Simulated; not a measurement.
System: GdTaO4, space group P1 (No. 1), 12 atoms in the cell, GdTaO4 type, all atoms moved at random (sigma 0.15 A), cell strained at random (1 %).

```
Gd Ta O
1.0
     5.11607   -0.00557    0.60682
    -0.00250    5.60506   -0.02996
    -0.00920   -0.02892    5.48037
Gd Ta O
2 2 8
Cartesian
  2.7519 1.3292 1.9061
  2.5535 4.2853 4.2956
  -0.1144 3.8138 1.2383
  -0.1420 1.6269 3.8732
  1.5613 3.3407 2.9402
  3.9722 3.2671 0.5519
  3.5947 2.5355 3.2277
  0.9329 2.2924 5.6517
  1.2759 4.8951 0.5110
  4.0963 5.1568 2.6264
  3.6419 0.4715 5.4735
  1.3859 0.4146 3.4409
```

Method: DFT PBE+U, scalar-relativistic, plane waves, PAW, Ueff = 6 eV on Gd f, spin-polarised, 4×4×4 k mesh.

How will the Gd f shell be filled?

Counting eigenvalues over 0.6 as filled, Gd has 7 filled f states (f⁷), 7 up and 0 down; the eigenvalues sum to 7.0.

The atoms aren't at rest in this cell (largest force 9.2 eV/Å), so the relaxed material can differ. The cell is at 8 GPa in this functional. Spin-orbit coupling is left out, which matters for Ta and Gd. Open shells can settle in several states, and this one need not be the lowest.

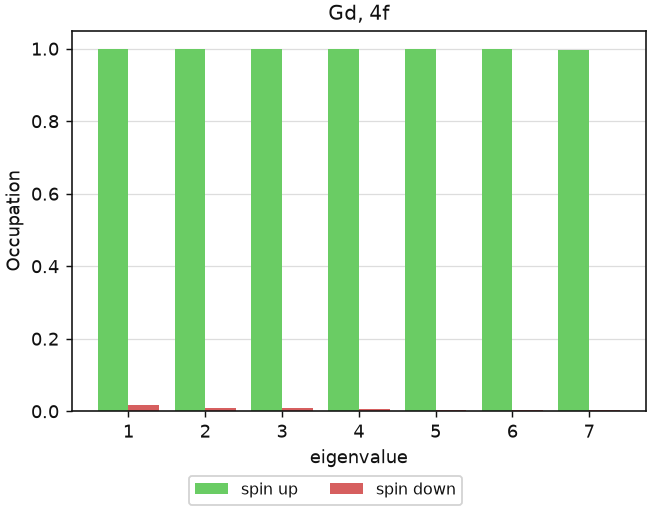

Eigenvalues of the local occupation matrix of the f shell (Löwdin-orthogonalised atomic projectors).

The PBE+U single point behind this (12 atoms in its input) took 52 s of wall time on 4 threads of Arm Neoverse V2, with a peak memory of 1.1 GiB. Launch command: `dft run input.yaml --threads 4 --pin off --max-ram 8192MiB --backend cpu --events-out ev --progress --plain --runs-dir out`. The host was shared, and the program was a development build.
